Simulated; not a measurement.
## Geometry relaxation, with input and output: ZnSe (part 3 of 3)

The same run, continued: ZnSe (slab, 16 atoms in the cell); DFT PBE+D3(BJ), scalar-relativistic, plane waves, PAW, no spin polarisation; cutoff 420 eV, 2×3×1 k-mesh, Gaussian smearing of 0.05 eV. The structure derives from an entry of the Crystallography Open Database. The input holds or restrains some coordinates. It belongs to a series of runs on one base structure; here: clean slab, lower planes held.

### Trajectory as extended XYZ (Å, eV, eV/Å), 5 frames, from step=1 to step=5
```
16
Lattice="7.9973 0.0000 0.0000 0.0000 5.6549 0.0000 0.0000 0.0000 21.9980" Properties=species:S:1:pos:R:3:forces:R:3 step=1 energy=-70316.23792
Zn    1.9993    2.8275    8.0000    0.0000  -0.8835   1.0155
Zn    5.9980    2.8275    8.0000    0.0000  -0.8835   1.0155
Se    3.9986    1.4137    8.0000    0.0000   0.4003  -0.8727
Se    0.0000    1.4137    8.0000    0.0000   0.4003  -0.8727
Zn    3.9986    0.0000    9.9993    0.0000   0.0947  -0.0339
Zn    0.0000    0.0000    9.9993    0.0000   0.0947  -0.0339
Se    5.9980    4.2412    9.9993    0.0000   0.3884  -0.4156
Se    1.9993    4.2412    9.9993    0.0000   0.3884  -0.4156
Zn    5.9980    2.8275   11.9986    0.0000   0.0947   0.0339
Zn    1.9993    2.8275   11.9986    0.0000   0.0947   0.0339
Se    0.0000    1.4137   11.9986    0.0000   0.3884   0.4157
Se    3.9986    1.4137   11.9986    0.0000   0.3884   0.4157
Zn    0.0000    0.0000   13.9980    0.0000  -0.8834  -1.0155
Zn    3.9986    0.0000   13.9980    0.0000  -0.8834  -1.0155
Se    1.9993    4.2412   13.9980    0.0000   0.4003   0.8727
Se    5.9980    4.2412   13.9980    0.0000   0.4003   0.8727
16
Lattice="7.9973 0.0000 0.0000 0.0000 5.6549 0.0000 0.0000 0.0000 21.9980" Properties=species:S:1:pos:R:3:forces:R:3 step=2 energy=-70316.82379
Zn    1.9993    2.8275    8.0000    0.0000  -0.9294   1.0050
Zn    5.9980    2.8275    8.0000    0.0000  -0.9294   1.0050
Se    3.9986    1.4137    8.0000    0.0000   0.4268  -0.9015
Se    0.0000    1.4137    8.0000    0.0000   0.4268  -0.9015
Zn    3.9986    0.0000    9.9993    0.0000   0.2562   0.0882
Zn    0.0000    0.0000    9.9993    0.0000   0.2562   0.0882
Se    5.9980    4.2412    9.9993    0.0000   0.4256  -0.3005
Se    1.9993    4.2412    9.9993    0.0000   0.4256  -0.3005
Zn    5.9980    2.8734   12.0365    0.0000   0.1038   0.1986
Zn    1.9993    2.8734   12.0365    0.0000   0.1038   0.1986
Se    0.0000    1.4657   12.0060    0.0000  -0.0130   0.2188
Se    3.9986    1.4657   12.0060    0.0000  -0.0130   0.2188
Zn    0.0000   -0.1270   13.8503    0.0000  -0.4471  -0.6602
Zn    3.9986   -0.1270   13.8503    0.0000  -0.4471  -0.6602
Se    1.9993    4.1997   14.1204    0.0000   0.1772   0.3520
Se    5.9980    4.1997   14.1204    0.0000   0.1772   0.3520
16
Lattice="7.9973 0.0000 0.0000 0.0000 5.6549 0.0000 0.0000 0.0000 21.9980" Properties=species:S:1:pos:R:3:forces:R:3 step=3 energy=-70317.08457
Zn    1.9993    2.8275    8.0000    0.0000  -0.9543   1.0032
Zn    5.9980    2.8275    8.0000    0.0000  -0.9543   1.0032
Se    3.9986    1.4137    8.0000    0.0000   0.4405  -0.9204
Se    0.0000    1.4137    8.0000    0.0000   0.4405  -0.9204
Zn    3.9986    0.0000    9.9993    0.0000   0.3244   0.0981
Zn    0.0000    0.0000    9.9993    0.0000   0.3244   0.0981
Se    5.9980    4.2412    9.9993    0.0000   0.3677  -0.1575
Se    1.9993    4.2412    9.9993    0.0000   0.3677  -0.1575
Zn    5.9980    2.8968   12.0836    0.0000   0.0064   0.1550
Zn    1.9993    2.8968   12.0836    0.0000   0.0064   0.1550
Se    0.0000    1.4725   12.0125    0.0000  -0.0269   0.0138
Se    3.9986    1.4725   12.0125    0.0000  -0.0269   0.0138
Zn    0.0000   -0.2440   13.6945    0.0000  -0.1757  -0.2626
Zn    3.9986   -0.2440   13.6945    0.0000  -0.1757  -0.2626
Se    1.9993    4.1803   14.1875    0.0000   0.0181   0.0705
Se    5.9980    4.1803   14.1875    0.0000   0.0181   0.0705
16
Lattice="7.9973 0.0000 0.0000 0.0000 5.6549 0.0000 0.0000 0.0000 21.9980" Properties=species:S:1:pos:R:3:forces:R:3 step=4 energy=-70317.14629
Zn    1.9993    2.8275    8.0000    0.0000  -0.9573   1.0067
Zn    5.9980    2.8275    8.0000    0.0000  -0.9573   1.0067
Se    3.9986    1.4137    8.0000    0.0000   0.4368  -0.9369
Se    0.0000    1.4137    8.0000    0.0000   0.4368  -0.9369
Zn    3.9986    0.0000    9.9993    0.0000   0.2723  -0.0265
Zn    0.0000    0.0000    9.9993    0.0000   0.2723  -0.0265
Se    5.9980    4.2412    9.9993    0.0000   0.2473  -0.0777
Se    1.9993    4.2412    9.9993    0.0000   0.2473  -0.0777
Zn    5.9980    2.8586   12.0950    0.0000  -0.0310  -0.0180
Zn    1.9993    2.8586   12.0950    0.0000  -0.0310  -0.0180
Se    0.0000    1.4375   11.9972    0.0000  -0.0044   0.0385
Se    3.9986    1.4375   11.9972    0.0000  -0.0044   0.0385
Zn    0.0000   -0.3809   13.5533    0.0000  -0.0307   0.0021
Zn    3.9986   -0.3809   13.5533    0.0000  -0.0307   0.0021
Se    1.9993    4.1085   14.1867    0.0000   0.0672   0.0118
Se    5.9980    4.1085   14.1867    0.0000   0.0672   0.0118
16
Lattice="7.9973 0.0000 0.0000 0.0000 5.6549 0.0000 0.0000 0.0000 21.9980" Properties=species:S:1:pos:R:3:forces:R:3 step=5 energy=-70317.14736
Zn    1.9993    2.8275    8.0000    0.0000  -0.9555   1.0076
Zn    5.9980    2.8275    8.0000    0.0000  -0.9555   1.0076
Se    3.9986    1.4137    8.0000    0.0000   0.4356  -0.9320
Se    0.0000    1.4137    8.0000    0.0000   0.4356  -0.9320
Zn    3.9986    0.0000    9.9993    0.0000   0.2808  -0.0123
Zn    0.0000    0.0000    9.9993    0.0000   0.2808  -0.0123
Se    5.9980    4.2412    9.9993    0.0000   0.2374  -0.0595
Se    1.9993    4.2412    9.9993    0.0000   0.2374  -0.0595
Zn    5.9980    2.8557   12.0989    0.0000  -0.0124  -0.0041
Zn    1.9993    2.8557   12.0989    0.0000  -0.0124  -0.0041
Se    0.0000    1.4344   12.0050    0.0000   0.0208  -0.0045
Se    3.9986    1.4344   12.0050    0.0000   0.0208  -0.0045
Zn    0.0000   -0.3843   13.5558    0.0000  -0.0070   0.0035
Zn    3.9986   -0.3843   13.5558    0.0000  -0.0070   0.0035
Se    1.9993    4.1176   14.1912    0.0000   0.0001   0.0013
Se    5.9980    4.1176   14.1912    0.0000   0.0001   0.0013
```

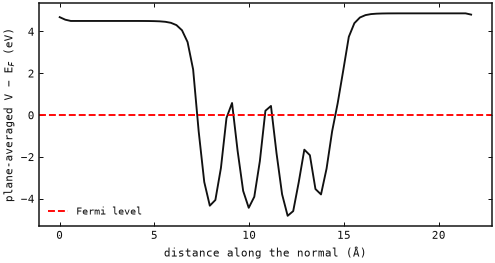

*Plane average of the electrostatic potential energy of an electron across the cell, from the Fermi level.*

The vacuum level lies 4.87 eV above the Fermi level on the upper side and 4.50 eV on the lower.

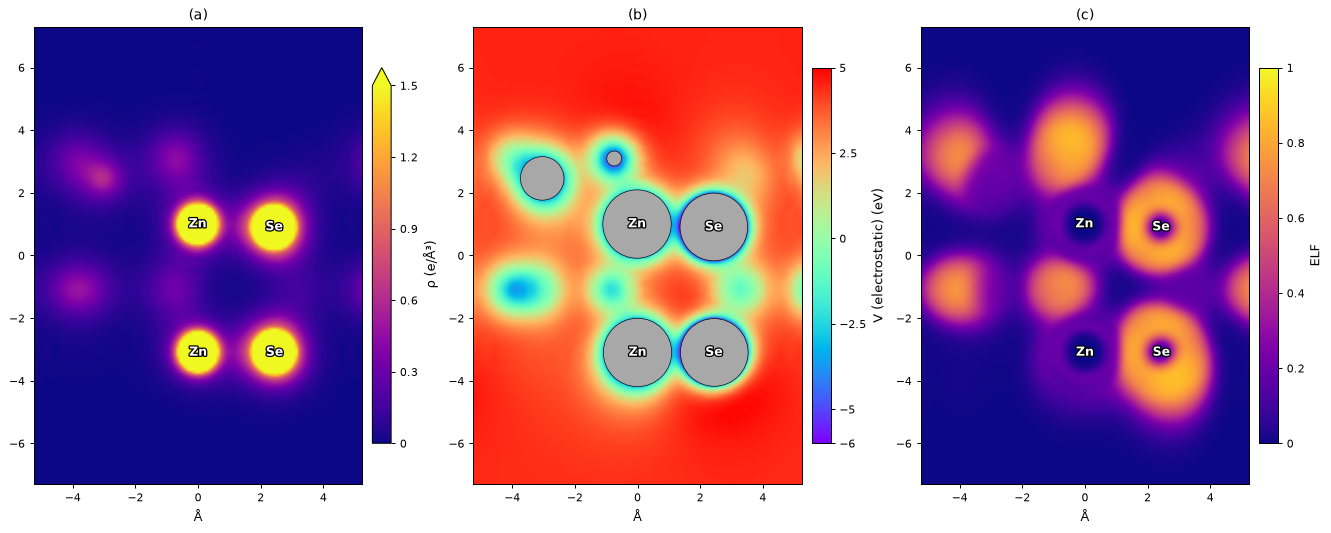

*(a) valence electron density; (b) electrostatic potential energy of an electron; (c) electron localisation function on the (110) plane of the calculation cell, a cut from vacuum to vacuum. Grey discs, where drawn, cover atomic cores.*

Atoms in the plane: Zn and Se. Zn–Se (2.45 Å): ρ is about 0.47 e/Å³ halfway; the ELF is about 0.60 at the midpoint. The density dies away to nearly zero in the vacuum. The plotted fields are those of the smooth pseudo-waves, so they aren't physical inside the PAW spheres.

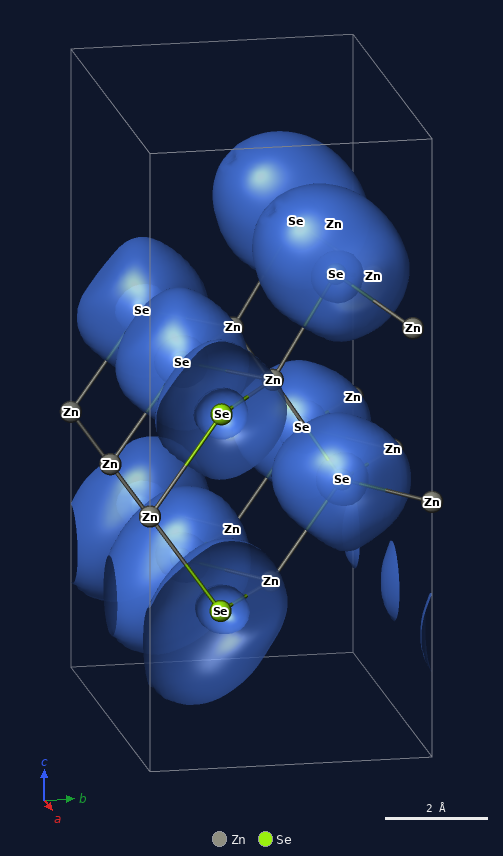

*Isosurface of the ELF at 0.6 (blue), seen slightly off an axis. Core shells and regions of very low density are left out. Sticks mark near contacts.*

Profiles from the grid: Zn–Se (2.39 Å): the ELF is about 0.60 at the midpoint. Zn–Se (2.44 Å): the ELF is about 0.60 at the midpoint.

The run was set up as follows.

### Input file
```yaml
crystal:
  lattice:
    - [7.9972834977, 0.0, 0.0]
    - [0.0, 5.6549333923, 0.0]
    - [0.0, 0.0, 21.9979626233]
  atoms:
    - { symbol: Zn, position: [0.25, 0.5, 0.3636700424] }
    - { symbol: Zn, position: [0.75, 0.5, 0.3636700424] }
    - { symbol: Se, position: [0.5, 0.25, 0.3636700424] }
    - { symbol: Se, position: [0.0, 0.25, 0.3636700424] }
    - { symbol: Zn, position: [0.5, 0.0, 0.4545566808] }
    - { symbol: Zn, position: [0.0, 0.0, 0.4545566808] }
    - { symbol: Se, position: [0.75, 0.75, 0.4545566808] }
    - { symbol: Se, position: [0.25, 0.75, 0.4545566808] }
    - { symbol: Zn, position: [0.75, 0.5, 0.5454433192] }
    - { symbol: Zn, position: [0.25, 0.5, 0.5454433192] }
    - { symbol: Se, position: [0.0, 0.25, 0.5454433192] }
    - { symbol: Se, position: [0.5, 0.25, 0.5454433192] }
    - { symbol: Zn, position: [0.0, 0.0, 0.6363299576] }
    - { symbol: Zn, position: [0.5, 0.0, 0.6363299576] }
    - { symbol: Se, position: [0.25, 0.75, 0.6363299576] }
    - { symbol: Se, position: [0.75, 0.75, 0.6363299576] }
basis:
  ecutwfc: 420
kpoints:
  mp_grid: { grid: [2, 3, 1] }
hamiltonian:
  xc: pbe
  dispersion: d3bj
scf:
  occupations: { method: gaussian, width: 0.05 }
output:
  forces: true
  eigenvalues: true
  write_density: true
  write_potential: true
  elf: true
  volumetric_format: npy
relax:
  adjacent_minimum: "off"
  f_tol: 0.03
  max_steps: 70
  constraints: [{ sites: [0, 1, 2, 3, 4, 5, 6, 7] }]
efield:
  axis: 3
  dipole_correction: true
  ramp_width: 0.04
```

Launch command:
```bash
dft run input.yaml --threads 4 --pin off --max-ram 10240MiB --backend cpu --events-out ev --progress --plain --runs-dir out
```

### Key numbers

- outcome: converged under the restraints of the input
- electrons treated: 224
- free energy: −70317.1474 eV
- vacuum level above the Fermi level, top face: 4.87 eV
- vacuum level above the Fermi level, bottom face: 4.50 eV
- Fermi energy: −0.246 eV
- gap on the k-point mesh: 1.40 eV
- final volume: 994.84 Å³
- vacuum level above the Fermi level (upper face): 4.87 eV
- largest force (length of the vector) at the end, held atoms and coordinates included: 1.389 eV/Å
- hardware: 4 threads of Intel Xeon @ 2.50GHz (Skylake/Cascade Lake), 189 GiB of memory available, shared host
- wall time: 3.2 min (CPU time 7.9 min)
- peak memory: 2.2 GiB

### Notes

Warnings of the run: the exchange-correlation potential is rough where the density is thin.
